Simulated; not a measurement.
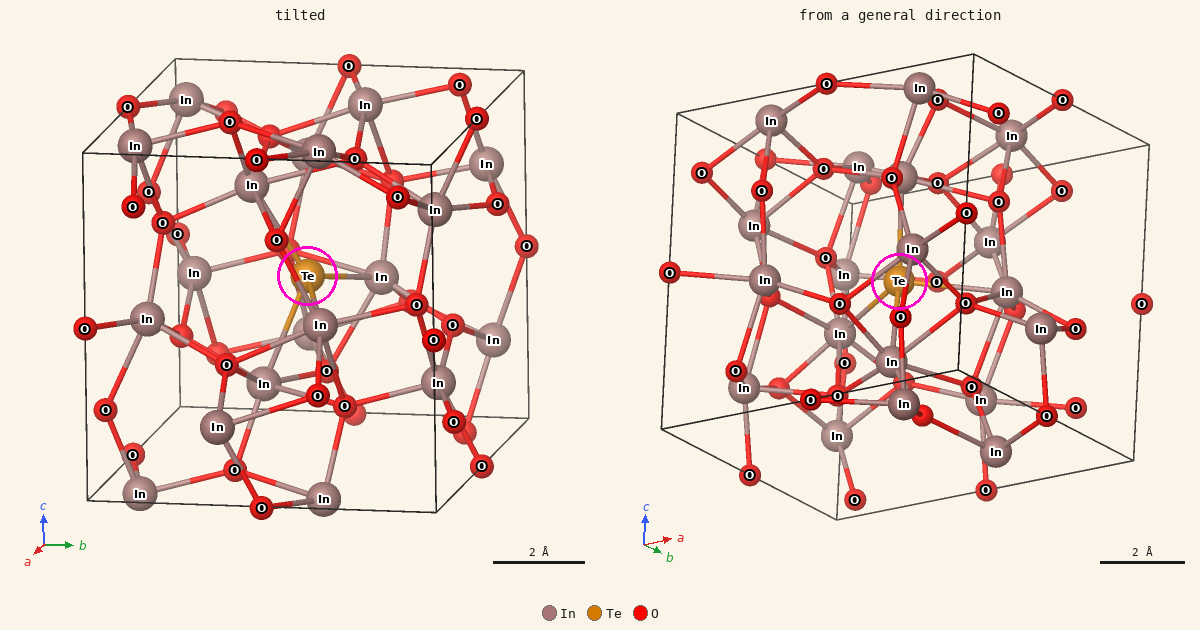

This ball-and-stick model is shown slightly off an axis and from a general direction. The wireframe shows the supercell. The host is In₂O₃, in a cell of 40 sites, and the cell is neutral. A ring marks the defect's site.

### Name the defect and give its surroundings.

Tellurium on an oxygen site (a substitutional impurity). It is bonded to four In at about 2.5 to 2.6 Å. Not all metal-metal contacts are counted.

The atoms were relaxed in the host's cell with DFT PBE, scalar-relativistic, plane waves, PAW.

The PBE relaxation behind this (40 atoms in its input) took 79 s (wall time) on 4 threads of Intel Xeon 6975P-C (Granite Rapids), with a peak memory of 2.5 GiB. The machine was shared, and the program was a development build.
